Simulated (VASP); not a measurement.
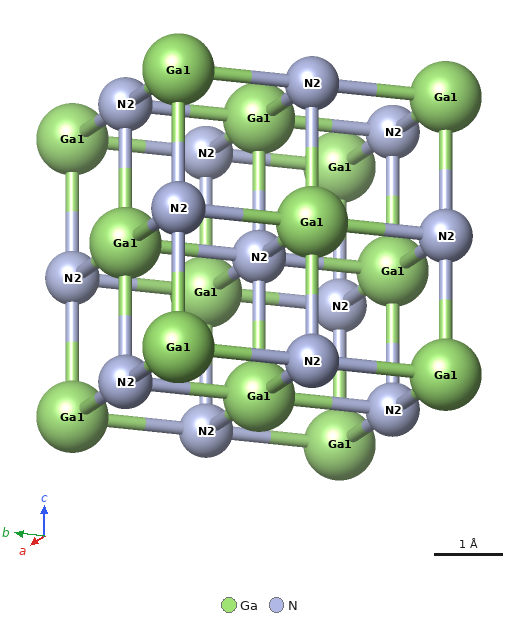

Figure 1. The input geometry of the first run (ball-and-stick view of the cell 4 times as large as that of the calculation, set on its symmetry axes, seen at an oblique angle; atoms are numbered from 1 in the order of the input). Near neighbours in the crystal (not all of them lie inside the picture): Ga has 6 N at 2.14 Å; N has 6 Ga at 2.14 Å.

## GaN: one change and its effect

System: GaN (Fm-3m, 2 atoms in the cell).
Method of the first run: Kohn-Sham DFT of a periodic cell, PBE, VASP PAW PBE potentials, recommended, no spin polarisation (VASP 6.6.1).

The structure derives from a Materials Project entry. 

INCAR, the first run:
```
ALGO = Normal
EDIFF = 1E-7
EDIFFG = -0.005
ENCUT = 600
GGA = PE
IBRION = 2
ISIF = 3
ISMEAR = 0
LASPH = True
LCHARG = False
LREAL = False
LWAVE = False
NELM = 60
NSW = 90
PREC = Accurate
SIGMA = 0.02
```

KPOINTS, the first run:
```
k-points
0
Gamma
  14 14 14
```

POSCAR, the first run:
```
GaN
1.0
    0.0000000000      2.1352350000      2.1352350000
    2.1352350000      0.0000000000      2.1352350000
    2.1352350000      2.1352350000      0.0000000000
Ga N
1 1
Direct
    0.0000000000      0.0000000000      0.0000000000
    0.5000000000      0.5000000000      0.5000000000
```

Launched with:
```bash
cat potpaw_PBE.64/Ga_d/POTCAR potpaw_PBE.64/N/POTCAR > POTCAR
mpirun -np 1 vasp_std > vasp.out
```

Hardware: 1 thread of Intel Xeon (Granite Rapids), 64 GiB of memory available, shared host.

OSZICAR and lines of OUTCAR (the first run):
```
N       E                     dE             d eps       ncg     rms          rms(c)
DAV:   1     0.835666930298E+02    0.83567E+02   -0.10592E+04  2994   0.283E+03
DAV:   2    -0.664263790794E+01   -0.90209E+02   -0.84197E+02  3017   0.369E+02
DAV:   3    -0.129063762352E+02   -0.62637E+01   -0.62089E+01  3099   0.875E+01
DAV:   4    -0.129972840889E+02   -0.90908E-01   -0.90841E-01  3149   0.112E+01
DAV:   5    -0.129985316045E+02   -0.12475E-02   -0.12475E-02  3034   0.121E+00    0.725E+00
DAV:   6    -0.112269467727E+02    0.17716E+01   -0.53116E+00  3876   0.483E+01    0.241E+00
DAV:   7    -0.112229729369E+02    0.39738E-02   -0.28250E-01  2754   0.675E+00    0.153E+00
[...]
DAV:   5    -0.112085276137E+02    0.28989E-06   -0.10808E-06  3094   0.145E-02    0.135E-03
DAV:   6    -0.112085275994E+02    0.14286E-07   -0.38486E-08  1477   0.248E-03
   2 F= -.11208528E+02 E0= -.11208528E+02  d E =-.842462E-05
       N       E                     dE             d eps       ncg     rms          rms(c)
DAV:   1    -0.112086193009E+02   -0.91687E-04   -0.12095E-03  3164   0.968E-01    0.557E-02
DAV:   2    -0.112085558581E+02    0.63443E-04   -0.98535E-05  3249   0.342E-01    0.265E-02
DAV:   3    -0.112085377977E+02    0.18060E-04   -0.26045E-05  3272   0.186E-01    0.528E-03
DAV:   4    -0.112085361943E+02    0.16034E-05   -0.38842E-06  3737   0.298E-02    0.117E-03
DAV:   5    -0.112085361744E+02    0.19870E-07   -0.14620E-07  1611   0.541E-03
   3 F= -.11208536E+02 E0= -.11208536E+02  d E =-.169996E-04
[... from OUTCAR:]
  free energy    TOTEN  =       -11.20853617 eV
  energy without entropy =      -11.20853617  energy(sigma->0) =      -11.20853617
 E-fermi :   7.6783     XC(G=0): -12.8977     alpha+bet :-15.7084
  free  energy   TOTEN  =       -11.2085361744 eV
  energy  without entropy=      -11.2085361744  energy(sigma->0) =      -11.20853617
```

The second run used a changed input.

The two runs side by side:

| quantity | the first run | the second run |
| --- | --- | --- |
| outcome | converged | converged |
| free energy per atom (eV) | −5.6043 | −5.9055 |
| gap on the mesh (eV) | 0.39 | 0.54 |
| pressure (GPa) | 0.02 | 0.00 |
| volume per atom (Å³) | 9.75 | 9.51 |
| largest force (eV/Å) | 0.000 | 0.000 |
| SCF iterations | 24 | 29 |
| irreducible k-points | 104 | 104 |

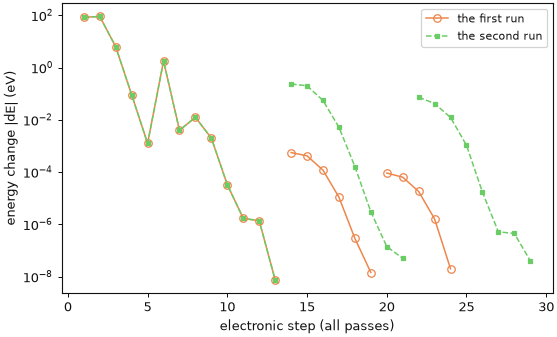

Figure 2. Convergence of the two runs: energy change |dE| against the electronic step. A break in a curve parts two SCF passes. The first run takes 24 steps in all, and the second run takes 29.

Which change of the input explains these differences?

The change (lines with − go, lines with + come):
```diff
+IVDW = 12
```

The total energies belong to different models, so their difference says nothing on which is more stable or more accurate. The gap on the mesh goes from 0.39 to 0.54 eV. The volume per atom goes from 9.75 to 9.51 Å³. The SCF takes 29 iterations over all geometry steps against 24.

OSZICAR and lines of OUTCAR (the second run):
```
N       E                     dE             d eps       ncg     rms          rms(c)
DAV:   1     0.835666930298E+02    0.83567E+02   -0.10592E+04  2994   0.283E+03
DAV:   2    -0.664263790794E+01   -0.90209E+02   -0.84197E+02  3017   0.369E+02
DAV:   3    -0.129063762352E+02   -0.62637E+01   -0.62089E+01  3099   0.875E+01
DAV:   4    -0.129972840889E+02   -0.90908E-01   -0.90841E-01  3149   0.112E+01
DAV:   5    -0.129985316045E+02   -0.12475E-02   -0.12475E-02  3034   0.121E+00    0.725E+00
DAV:   6    -0.112269467727E+02    0.17716E+01   -0.53116E+00  3876   0.483E+01    0.241E+00
DAV:   7    -0.112229729369E+02    0.39738E-02   -0.28250E-01  2754   0.675E+00    0.153E+00
[...]
       N       E                     dE             d eps       ncg     rms          rms(c)
DAV:   1    -0.112561965701E+02   -0.73524E-01   -0.81343E-01  3109   0.260E+01    0.143E+00
DAV:   2    -0.112143654877E+02    0.41831E-01   -0.63094E-02  3239   0.868E+00    0.689E-01
DAV:   3    -0.112020525676E+02    0.12313E-01   -0.18078E-02  3242   0.499E+00    0.129E-01
DAV:   4    -0.112009903133E+02    0.10623E-02   -0.27233E-03  3721   0.840E-01    0.321E-02
DAV:   5    -0.112009733061E+02    0.17007E-04   -0.97737E-05  3149   0.168E-01    0.127E-02
DAV:   6    -0.112009727929E+02    0.51319E-06   -0.39751E-06  3429   0.262E-02    0.898E-03
DAV:   7    -0.112009723466E+02    0.44631E-06   -0.80342E-07  2844   0.155E-02    0.410E-04
DAV:   8    -0.112009723060E+02    0.40615E-07   -0.78573E-08  1417   0.885E-03
   3 F= -.11810998E+02 E0= -.11810998E+02  d E =-.688133E-02
[... from OUTCAR:]
  energy without entropy =      -11.20097231  energy(sigma->0) =      -11.20097231
 E-fermi :   7.9438     XC(G=0): -13.0345     alpha+bet :-16.0935
  external pressure =        0.01 kB  Pullay stress =        0.00 kB
  free  energy   TOTEN  =       -11.8109980229 eV
  energy  without entropy=      -11.8109980229  energy(sigma->0) =      -11.81099802
```

Wall times with 2 atoms in the input: PBE cell relaxation, 18 s; PBE+D3(BJ) cell relaxation, 21 s. They ran on one MPI rank of Intel Xeon 6975P-C (Granite Rapids). The times give a sense of scale, and aren't a controlled comparison. The machines were shared with other jobs, which can slow a run.
